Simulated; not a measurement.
A series of calculations on Zn16Se17

## 1. Relaxation

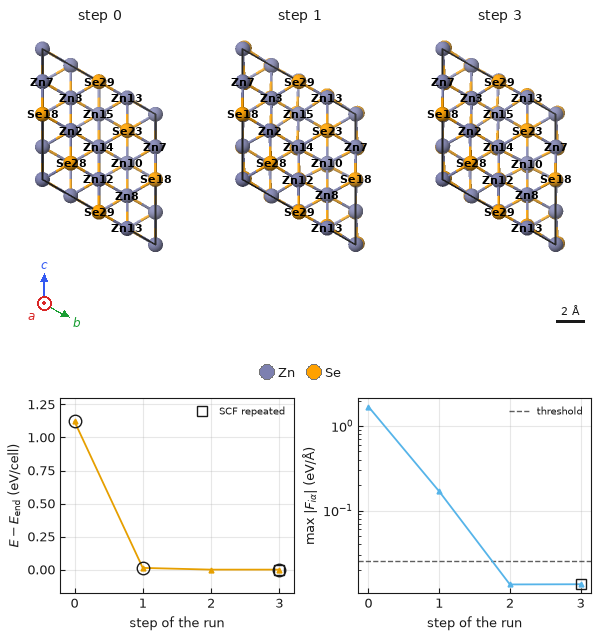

Frames of a relaxation of a defect cell of composition Zn16Se17, marked on the history of the run. Style: ball-and-stick. Shown: the cell of the calculation (origin shifted), along the a axis.

Case: Se interstitial, charge +0, atoms relaxed at the host's cell.

Method: DFT PBE, scalar-relativistic, plane waves, PAW. Set-up: plane-wave cutoff 420 eV; k-point mesh 2 × 2 × 2; occupations gaussian; smearing width 0.01 eV; mesh shifted by (0.5, 0.5, 0.5); no spin polarisation; atoms relaxed in a fixed cell; force threshold 0.025 eV/Å; at most 45 steps.

**Describe the path.**

The largest moves, 0.22 Å, are those of Se atoms. Largest moves by element: Se 0.22 Å, Zn 0.08 Å. The lattice vectors keep their values. Some distances before and after: Se–Zn 2.482 → 2.621 Å, Se–Zn 2.482 → 2.437 Å, Se–Zn 2.482 → 2.510 Å, Se–Zn 2.482 → 2.457 Å. Among the angles between lasting bonds that change: Zn–Se–Zn 109.5° → 116.5°, Zn–Se–Zn 109.5° → 102.9°, Se–Zn–Se 109.5° → 106.2°. The energy falls by 1.121 eV per cell of the calculation in 2 accepted moves (3 points after the start). The largest force component goes from 1.7 to 0.013 eV/Å. 1 step only repeated the SCF at the same geometry. From step 0 to 1: Se atoms move most (0.19 Å), energy −1.108 eV per cell of the calculation. From step 1 to 3: Se atoms move most (0.02 Å), energy −13.1 meV per cell of the calculation.

## 2. Relaxation

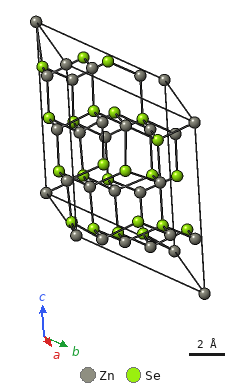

This is the input geometry for a relaxation of a defect cell of composition Zn16Se17 (cell charge −2). A ball-and-stick model of the cell of the calculation, seen slightly off an axis.

Case: Se interstitial, charge -2, atoms relaxed at the host's cell.

Method: DFT PBE, scalar-relativistic, plane waves, PAW.

Input
```yaml
crystal:
  lattice:
    - [-5.7317611754, 5.7317611754, -5.7317611754]
    - [5.7317611754, -5.7317611754, -5.7317611754]
    - [-5.7317611754, -5.7317611754, 5.7317611754]
  atoms:
    - { symbol: Zn, position: [0.4946567436, 0.2408447761, 0.2408447761] }
    - { symbol: Zn, position: [0.2408447761, 0.2408447761, 0.4946567436] }
    - { symbol: Zn, position: [0.0038119675, 0.2591552239, 0.75] }
    - { symbol: Zn, position: [0.75, 0.0038119675, 0.2591552239] }
    - { symbol: Zn, position: [0.75, 0.2591552239, 0.0038119675] }
    - { symbol: Zn, position: [0.4961880325, 0.0053432564, 0.4961880325] }
    - { symbol: Zn, position: [0.2591552239, 0.0038119675, 0.75] }
    - { symbol: Zn, position: [0.0038119675, 0.75, 0.2591552239] }
    - { symbol: Zn, position: [0.9983559569, 0.9983559569, 0.9983559569] }
    - { symbol: Zn, position: [0.75, 0.75, 0.5016440431] }
    - { symbol: Zn, position: [0.5016440431, 0.75, 0.75] }
    - { symbol: Zn, position: [0.2408447761, 0.4946567436, 0.2408447761] }
    - { symbol: Zn, position: [0.2591552239, 0.75, 0.0038119675] }
    - { symbol: Zn, position: [0.0053432564, 0.4961880325, 0.4961880325] }
    - { symbol: Zn, position: [0.75, 0.5016440431, 0.75] }
    - { symbol: Zn, position: [0.4961880325, 0.4961880325, 0.0053432564] }
    - { symbol: Se, position: [0.5, 0.0, 0.25] }
    - { symbol: Se, position: [0.25, 0.0, 0.5] }
    - { symbol: Se, position: [0.0227497442, 0.0227497442, 0.75] }
    - { symbol: Se, position: [0.75, 0.75, 0.2515185217] }
    - { symbol: Se, position: [0.75, 0.0227497442, 0.0227497442] }
    - { symbol: Se, position: [0.4772502558, 0.75, 0.4772502558] }
    - { symbol: Se, position: [0.2515185217, 0.75, 0.75] }
    - { symbol: Se, position: [0.0, 0.5, 0.25] }
    - { symbol: Se, position: [0.0227497442, 0.75, 0.0227497442] }
    - { symbol: Se, position: [0.75, 0.4772502558, 0.4772502558] }
    - { symbol: Se, position: [0.4772502558, 0.4772502558, 0.75] }
    - { symbol: Se, position: [0.2484814783, 0.2484814783, 0.2484814783] }
    - { symbol: Se, position: [0.25, 0.5, 0.0] }
    - { symbol: Se, position: [0.0, 0.25, 0.5] }
    - { symbol: Se, position: [0.75, 0.2515185217, 0.75] }
    - { symbol: Se, position: [0.5, 0.25, 0.0] }
    - { symbol: Se, position: [0.75, 0.75, 0.75] }
  host:
    lattice:
      - [0.0, 2.8658805877, 2.8658805877]
      - [2.8658805877, 0.0, 2.8658805877]
      - [2.8658805877, 2.8658805877, 0.0]
    atoms:
      - { symbol: Zn, position: [0.0, 0.0, 0.0] }
      - { symbol: Se, position: [0.75, 0.75, 0.75] }
total_charge: -2
basis:
  ecutwfc: 420
  xc_grid: 2
kpoints:
  mp_grid: { grid: [2, 2, 2], shift: [0.5, 0.5, 0.5] }
hamiltonian:
  xc: pbe
scf:
  occupations: { method: gaussian, width: 0.01 }
output:
  forces: true
  stress: false
  eigenvalues: true
  charged_corrections:
    defect_position: [0.75, 0.75, 0.75]
    epsilon: [[10.789, 0.0, 0.0], [0.0, 10.789, 0.0], [0.0, 0.0, 10.789]]
  write_density: true
  write_potential: true
  elf: true
  volumetric_format: npy
relax:
  adjacent_minimum: "off"
  f_tol: 0.025
  max_steps: 45
```

Launched with:
```bash
dft run input.yaml --threads 4 --pin off --max-ram 10240MiB --backend cpu --events-out ev --progress --plain --runs-dir out
```

Question: What does the optimiser find from here?

Answer: The largest moves, 0.048 Å, are those of Zn9, Zn10, Zn11 and Zn15. Zn9 goes along [−1 −1 −1]. By element the largest moves are Zn 0.048 Å, Se 0.045 Å. The lattice vectors keep their values. Among the contacts that change: Zn10–Se33 2.466 → 2.417 Å, Zn10–Se20 2.483 → 2.513 Å, Zn12–Se22 2.416 → 2.398 Å, Zn10–Se19 2.637 → 2.655 Å. Bond angles that change, for instance: Zn11–Se27–Zn15 99.5° → 96.0°. Over 2 geometry steps the energy falls by 94.7 meV per cell of the calculation. The largest force component goes from 0.37 to 0.017 eV/Å. Cost: 45 s on 4 threads of Intel(R) Xeon(R) CPU @ 2.60GHz (Ice Lake) (shared host), peak memory 2.3 GiB.

Limits of the set-up: the cell is charged, on a uniform background, and energies carry no finite-size correction.

## 3. Defect

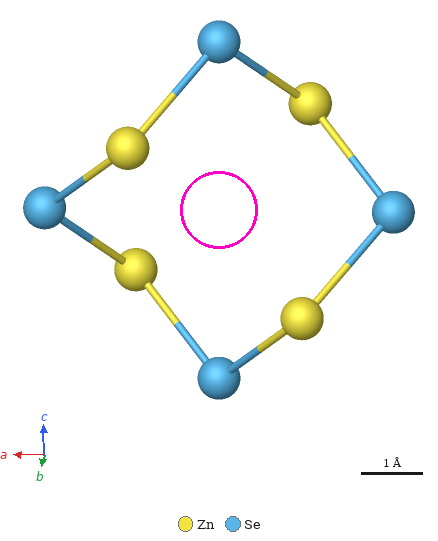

Perfect ZnSe. Style: ball-and-stick. Shown: the atoms within 4.6 Å of one point, in a slice 5.0 Å thick across the line of sight, from a free direction.

All numbers below come from DFT PBE, scalar-relativistic, plane waves, PAW. Set-up: plane-wave cutoff 420 eV; k-point mesh 2 × 2 × 2; occupations gaussian; smearing width 0.01 eV; mesh shifted by (0.5, 0.5, 0.5); collinear spin. The cell is small and the k-mesh coarse, so the numbers are rough. A uniform background neutralises the charged cell. The axes drawn are those of the host's conventional cell.

An extra selenium atom is put between the host's atoms (an interstitial) at the ringed place, in charge state −1. The supercell has 32 sites, and the atoms are relaxed at the host's cell.

How do the neighbours respond?

Answer. The Se atom starts at a place that has, in the undisturbed host, about 4 Zn at 2.48 Å, 6 Se at 2.87 Å around it and ends with 4 Zn at 2.47 Å. Of the host's atoms, a selenium atom moves furthest from its site, by 0.26 Å.

The relaxed defect, seen from the same direction:

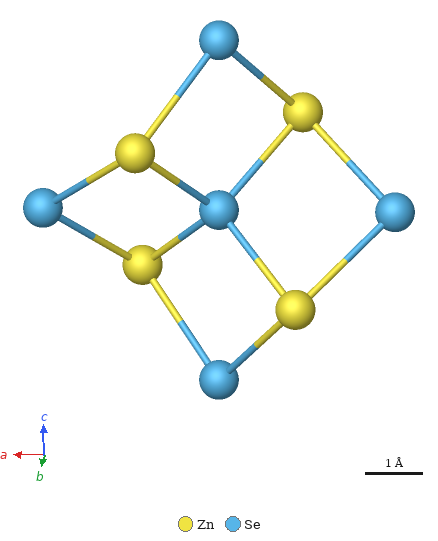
